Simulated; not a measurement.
A series of calculations on Ti

### Relaxation

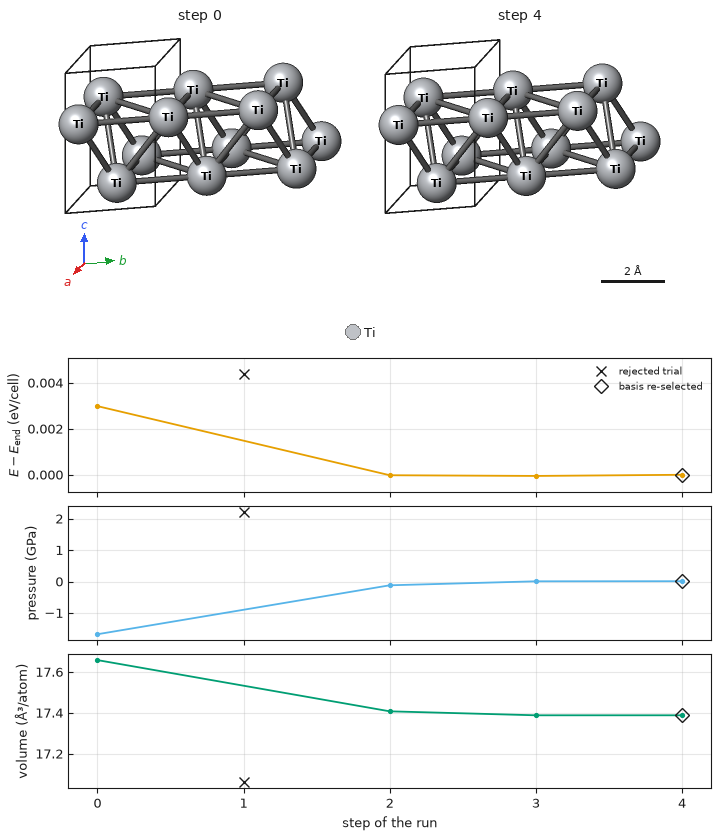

First and last geometry of a relaxation of a crystal of Ti (set up in P6_3/mmc), with the history of the run. A ball-and-stick model of the cell of the calculation, repeated 2 × 3 × 1 with one cell outlined, seen slightly off an axis.

Computed with DFT PBE, scalar-relativistic, plane waves, PAW.

Input file:
```yaml
crystal:
  lattice:
    - [2.9499978604, 0.0, 0.0]
    - [-1.4749989302, 2.5547730882, 0.0]
    - [0.0, 0.0, 4.686]
  atoms:
    - { symbol: Ti, position: [0.3333333333, 0.6666666667, 0.25] }
    - { symbol: Ti, position: [0.6666666667, 0.3333333333, 0.75] }
basis:
  ecutwfc: 420
kpoints:
  mp_grid: { grid: [18, 18, 10] }
hamiltonian:
  xc: pbe
scf:
  occupations: { method: gaussian, width: 0.1 }
output:
  forces: true
  stress: true
  eigenvalues: true
relax:
  adjacent_minimum: "off"
  f_tol: 0.005
  max_steps: 80
  cell: { stress_tol: 0.05 }
```

Launched with:
```bash
dft run input.yaml --threads 1 --pin off --max-ram 2560MiB --backend cpu --events-out ev --progress --plain --runs-dir out
```

Read the history and describe the run.

It converged. The atoms keep their places relative to the cell (all moves are under 0.005 Å). The drawn cell changes as follows: a = b 2.950 → 2.938 Å (−0.4 %), c 4.686 → 4.651 Å (−0.8 %); the volume changes by −1.5 %. Near-neighbour distances that change, for instance: Ti1–Ti2 2.897 → 2.878 Å, Ti1–Ti1 2.950 → 2.938 Å. The space group stays P6_3/mmc (No. 194). The energy falls by 3.0 meV per cell of the calculation in 2 accepted moves (4 points after the start). All forces vanish by symmetry, so only the cell relaxes. The pressure goes from −1.67 to 0.01 GPa. The line search rejected the trial step at point 1 of the run, counted from 0. The SCF was repeated once at an unchanged geometry on a basis and grid sized afresh for the cell, which shifted the energy by 0.1 meV per cell of the calculation at most.

```csv
step,"E − E(0), meV/atom","pressure, GPa","volume, Å³/atom",note
0,0.00,-1.67,17.658,
1,0.70,2.21,17.060,rejected
2,-1.50,-0.12,17.408,
3,-1.52,0.01,17.388,
4,-1.49,0.01,17.388,"same geometry, new basis"
```

### Relaxation

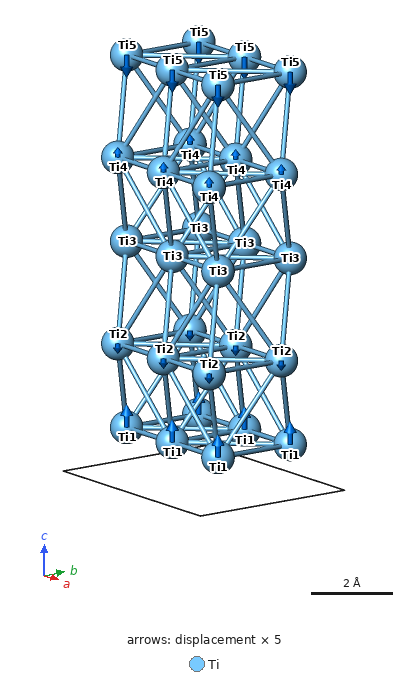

This is a relaxation of a slab of composition Ti (cut from the P6_3/mmc phase). The starting structure is drawn; blue arrows show the displacements, magnified 5 times.

The picture is a ball-and-stick view of the 3 × 2 repeat of the cell, outlined in the plane, without the vacuum, seen slightly off an axis.

Case: (0 0 1) slab, atoms relaxed. The slab is the (0 0 1) face of Ti.

The calculation used DFT PBE, scalar-relativistic, plane waves, PAW. Settings: plane-wave cutoff 420 eV; k-point mesh 12 × 12 × 1; occupations gaussian; smearing width 0.1 eV; no spin polarisation; dipole correction; atoms relaxed in a fixed cell; force threshold 0.02 eV/Å; at most 60 steps.

**What did the optimiser do to the structure, and how much energy did it gain?**

Over 2 accepted moves (3 points after the start) the energy falls by 0.113 eV per cell of the calculation. The largest force component goes from 0.66 to 0.0097 eV/Å. 1 step only repeated the SCF at the same geometry. The largest moves relative to the structure's centre, 0.12 Å, are those of Ti1 and Ti5. Ti5 goes along the normal (−c). The cell doesn't change. Near-neighbour distances that change, for instance: Ti1–Ti2 2.878 → 2.743 Å, Ti2–Ti3 2.878 → 2.921 Å.

### A change

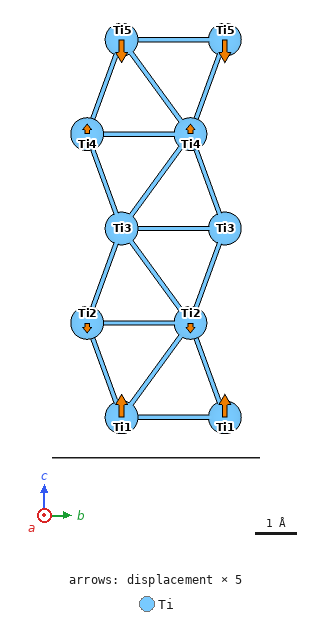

A (0 0 1) slab of Ti as cut from the relaxed bulk. The orange arrows show how the atoms are displaced, magnified 5 times. The picture is a ball-and-stick view of the 2 × 2 repeat of the cell, outlined in the plane, without the vacuum, seen along the a axis.

Method: DFT PBE, scalar-relativistic, plane waves, PAW. Set-up: plane-wave cutoff 420 eV; occupations gaussian; smearing width 0.1 eV; no spin polarisation. The k-mesh is chosen for each cell (12×12×8, 12×12×1).

Q: What was done to the structure, and with what result?

A: The atoms of the slab are relaxed at the bulk's in-plane cell. The surface energy (mean of the two faces) falls from 2.10 to 1.97 J/m². The top spacing, between the Ti and Ti planes, goes from 2.33 to 2.16 Å (−7.3 %), the bottom one (Ti to Ti) from 2.33 to 2.16 Å (−7.3 %). The cell doesn't change. The largest moves relative to the structure's centre, 0.12 Å, are those of Ti1 and Ti5. Ti5 goes along the normal (−c). Near-neighbour distances before and after: Ti–Ti 2.878 → 2.743 to 2.921 Å.

Wall time of the runs, where recorded: PBE single point (2 runs, 2 to 5 atoms), 2.1 to 15 s each on one thread of virtual AMD Turin (Zen 5); PBE cell relaxation (2 atoms), 36 s on one thread of Arm Neoverse V1; PBE relaxation (5 atoms), 62 s on one thread of virtual AMD Turin (Zen 5). The times give a sense of scale, and aren't a controlled comparison. The hosts were shared with other jobs. The program was a development build.
